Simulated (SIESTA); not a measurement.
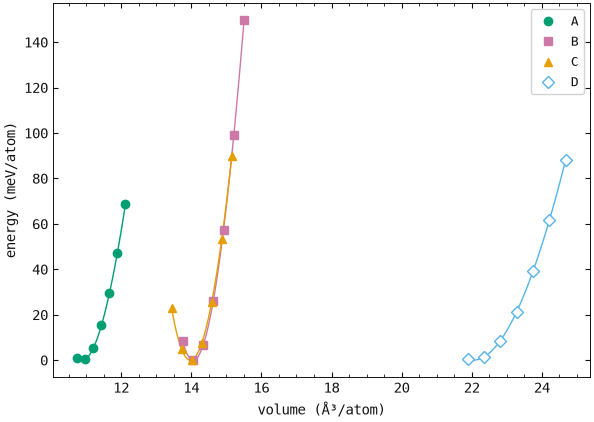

Plotted: energy against volume, with one curve for each element, for Cu, Ir, Tc and Zr (all in space group P6_3/mmc (No. 194)). The labels are replaced by letters.

How it was computed, with SIESTA 5.4.2: DFT in numerical atomic orbitals with pseudopotentials, no spin polarisation; energies at scaled volumes of the given cell, shape and fractions fixed, counted from the fit's minimum, third-order Birch-Murnaghan fit. Level: LDA.

- occupations: Fermi–Dirac
- smearing width: 0.05 eV
- potentials: PseudoDojo 0.4 standard, converted to PSML, two zetas on semicore shells

**Which letter stands for which compound?**

A: Cu; B: Ir; C: Tc; D: Zr.

Limits of the calculation: mulliken charges mean little with such far-reaching orbitals; short basis over semicore shells (Cu, Ir); valence orbitals made in semicore potential (Ir); the atomic fractions, and in a volume scan the shape, are frozen while scaling, which makes layered, chain and framework solids too stiff.

Run times: 4 timed runs behind this (LDA equation of state; inputs of 2 atoms) took 5 to 20 min of wall time each, on one thread of Arm Neoverse V1 or Intel Xeon at 2.5 GHz (Skylake/Cascade Lake). The hosts were shared, so the times are rough.
